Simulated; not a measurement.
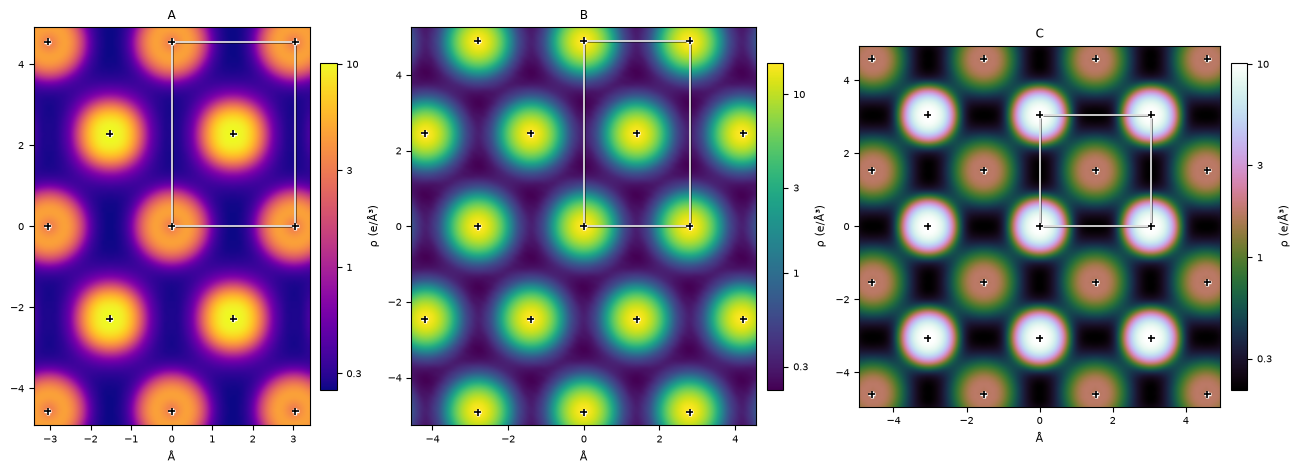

The valence charge density (pseudo) of 3 systems, each on a plane through atoms (crosses mark nuclei in the plane).

The calculation used DFT PBEsol, scalar-relativistic, plane waves, PAW.

System 1: Au, the (101) plane of the conventional cell. Space group I4/mmm; changed on purpose from its base cell (strain -0.030 along x and y, -0.015 along z, atoms carried along); computed pressure about 15 GPa in this cell; computed without spin polarisation.

```cif
data_structure
_symmetry_space_group_name_H-M 'P 1'
_symmetry_Int_Tables_number 1
_cell_length_a 2.8060
_cell_length_b 2.8060
_cell_length_c 4.0296
_cell_angle_alpha 90.000
_cell_angle_beta 90.000
_cell_angle_gamma 90.000
_cell_volume 31.73
loop_
_atom_site_label
_atom_site_type_symbol
_atom_site_fract_x
_atom_site_fract_y
_atom_site_fract_z
_atom_site_occupancy
Au1 Au 0.00000 0.00000 0.00000 1
Au2 Au 0.50000 0.50000 0.50000 1
```

System 2: TiC, the (001) plane of the conventional cell. Space group I4/mmm; changed on purpose from its base cell (strain +0.000 along x and y, +0.015 along z, atoms carried along); computed pressure about −10 GPa in this cell; computed without spin polarisation.

```
CELL_PARAMETERS angstrom
2.16400 -2.16400 0.00000
2.16400 2.16400 0.00000
0.00000 0.00000 4.39292
ATOMIC_POSITIONS crystal
Ti 0.00000 0.00000 0.00000
Ti 0.50000 0.50000 0.50000
C 0.50000 0.50000 0.00000
C 0.00000 0.00000 0.50000
```

System 3: TaRu, the (011) plane of the conventional cell. Space group P4/mmm; computed pressure about −5 GPa in this cell; computed without spin polarisation.

```
Ta Ru
1.0
     3.05300    0.00000    0.00000
     0.00000    3.05300    0.00000
     0.00000    0.00000    3.38900
Ta Ru
1 1
Direct
  0.50000 0.50000 0.50000
  0.00000 0.00000 0.00000
```

**Match each panel to its system.**

Panel A is system 3, TaRu: the plane holds Ta and Ru. Ta–Ru (2.74 Å): ρ is about 0.36 e/Å³ halfway. Panel B is system 1, Au: the plane holds Au. Au–Au (2.81 Å): ρ is about 0.33 e/Å³ halfway. Panel C is system 2, TiC: the plane holds Ti and C. Ti–C (2.16 Å): ρ is about 0.52 e/Å³ halfway.

Run times: 3 timed runs behind this (PBEsol single point) took 16 to 23 s of wall time each, on one thread of Arm Neoverse V2 or Intel Xeon at 2.5 GHz (Skylake/Cascade Lake). Launch command: `dft run input.yaml --threads 1 --pin off --max-ram 2560MiB --backend cpu --events-out ev --progress --plain --runs-dir out`. The hosts were shared with other jobs. The program was a development build.
